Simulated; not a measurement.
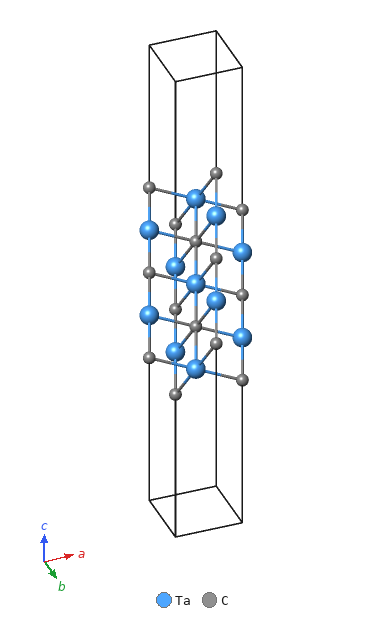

Structure drawing (ball-and-stick), viewed from a general direction. Thin lines show the simulation cell, with boundary atoms drawn in all their periodic places.

Notes on the structure:

- The stoichiometry is TaC.
- Atoms per cell: 10 (5 Ta, 5 C).
- Ta takes three kinds of site: 2h with five C in a square pyramidal arrangement; 2g with six C in an octahedral arrangement; 1d with six C in an octahedral arrangement. C takes three kinds of site: 2g with five Ta in a square pyramidal arrangement; 2h with six Ta in an octahedral arrangement; 1b with six Ta in an octahedral arrangement. Not all metal-metal contacts are counted.
- The bonds build TaC layers parallel to (001).

Provenance: a structure as deposited in the Crystallography Open Database, from which, or from its relaxed cell, a slab was cut. Earlier steps of the study may have refined or changed the cell and positions. An electronic-structure calculation with the program was run on it.

At this level of theory the cell isn't at rest (force components up to 2.6 eV/Å), so its distances can differ from those at equilibrium, the more so the softer the solid.
